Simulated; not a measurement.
**WSeS: density, localisation and related maps**

```
W Se S
1.0
     3.20752    0.00000    0.00000
    -1.60376    2.77780    0.00000
     0.00000    0.00000   12.97499
W Se S
2 2 2
Cartesian
  0.0000 1.8519 3.3527
  1.6038 0.9259 9.6223
  0.0000 1.8519 11.3303
  1.6038 0.9259 1.6447
  1.6038 0.9259 4.8866
  0.0000 1.8519 8.0883
```

Space group P-3m1; a cell that goes back to a database of computed crystals (as listed there, or changed since), not necessarily the ambient phase.

Method: DFT PBEsol, scalar-relativistic, plane waves, PAW.

The density is the valence pseudo-density of a PAW calculation; it isn't the true density close to the nuclei.

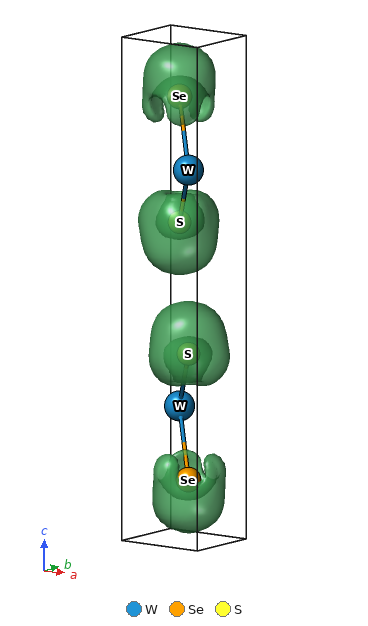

Figure 1. Isosurface of the ELF at 0.75 (green), seen slightly off an axis. Core shells and regions of very low density are left out. Sticks mark near contacts.

**What do the ELF domains correspond to?**

The surface consists of two regions wrapped around S (the valence shell of each) and two regions wrapped around Se (the valence shell of each), counted in one cell of 6 atoms. Regions shared between cells count once.


W–S (2.40 Å): the ELF peaks at about 0.85 in the valence shell of S, 0.8 Å from its nucleus, and is about 0.50 at the midpoint. W–Se (2.52 Å): the ELF is about 0.50 at the midpoint.

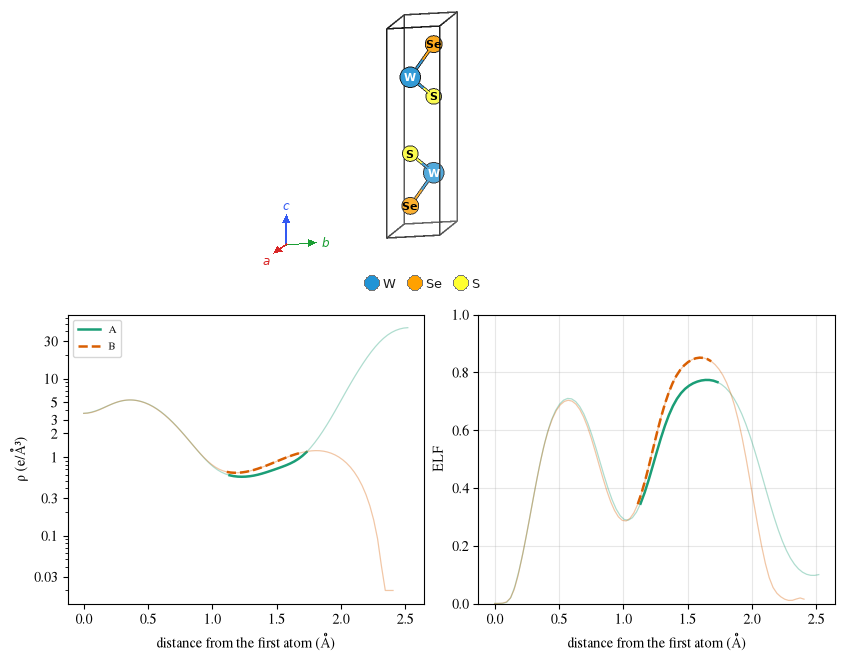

Figure 2. Valence charge density (pseudo) and electron localisation function along straight lines between neighbouring atoms. Thin, pale parts lie inside the atomic spheres. The structure is drawn too.

**Which curve belongs to which contact (W–S and W–Se)? The first atom named is at distance zero.**

Curve A: W–Se (2.52 Å): ρ at the midpoint is about 0.56 e/Å³; the ELF is about 0.50 at the midpoint. Curve B: W–S (2.40 Å): ρ at the midpoint is about 0.63 e/Å³; the ELF peaks at about 0.85 in the valence shell of S, 0.8 Å from its nucleus, and is about 0.50 at the midpoint.

**Does the calculation give a band gap?**

It is gapped, with a Kohn–Sham gap of 1.0 eV at the computed k-points, an upper bound to the gap of this method.

A run of the PBEsol cell relaxation behind this (6 atoms in its input) needed 35 s of wall time on 2 threads of Intel Xeon Platinum 8259CL (Skylake/Cascade Lake). Command: `dft run input.yaml --threads 2 --pin off --max-ram 4096MiB --backend cpu --events-out ev --progress --plain --runs-dir out`. The host was shared, so the time is rough. The program was a development build.
